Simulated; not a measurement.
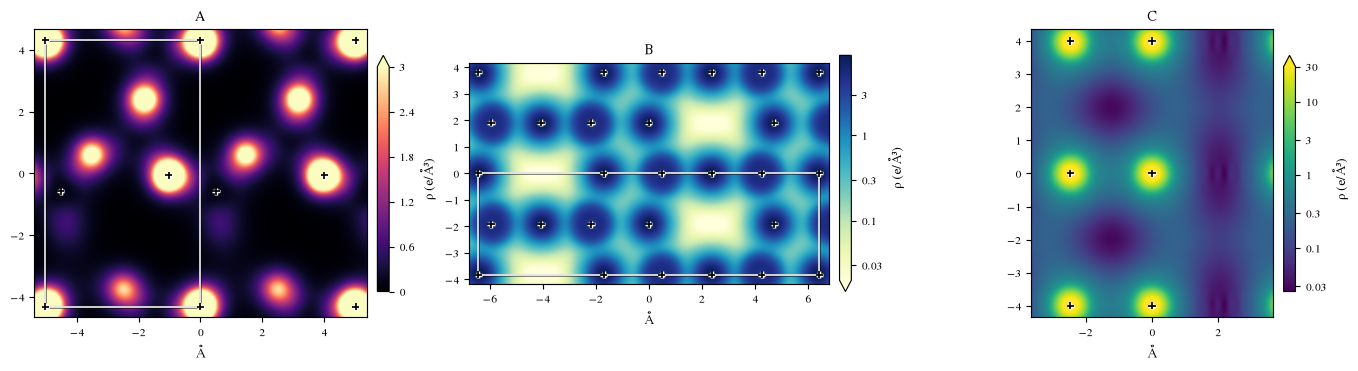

The valence electron density of 3 systems, each on a plane through atoms (crosses mark nuclei in the plane).

All numbers below come from an electronic-structure code, DFT PBEsol, scalar-relativistic, plane waves, PAW.

System 1: Nb₂O₅, the (001) plane of the conventional cell. Space group C2/m; a point of a scan over the structure, not its minimum; a cell that goes back to a database of computed crystals (as listed there, or changed since), not necessarily the ambient phase; not relaxed (largest force 0.3 eV/Å); PAW files of the earlier set (soft_1).

System 2: SiO₂, the (101̄) plane of the conventional cell. Space group P4₁2₁2; PAW files of the earlier set (soft_1).

System 3: Ge, the (101) plane of the calculation cell. Space group P6₃/mmc; a cell that goes back to a database of computed crystals (as listed there, or changed since), not necessarily the ambient phase; PAW files of the earlier set (soft_1).

Q: Which map belongs to which system?

A: Panel A is system 2, SiO₂: the plane holds Si and O. Si–O (1.62 Å): the density is about 1.2 e/Å³ at the midpoint. Panel B is system 1, Nb₂O₅: the plane holds Nb and O. Nb–O (1.89 Å): ρ at the midpoint is about 1.1 e/Å³. Panel C is system 3, Ge: the plane holds Ge. Ge–Ge (2.47 Å): the density is about 0.49 e/Å³ at the midpoint.

Wall-clock times: PBEsol single point (2 runs, 7 to 8 atoms), 11 to 34 s each; PBEsol cell relaxation (12 atoms), 71 s. They ran on 4 threads of Arm Neoverse V1 or Arm Neoverse V2. Launch command: `dft run input.yaml --threads 4 --pin off --max-ram 8192MiB --backend cpu --events-out ev --progress --plain --runs-dir out`. This isn't a like-for-like benchmark. The hosts were shared with other jobs. The program was a development build.
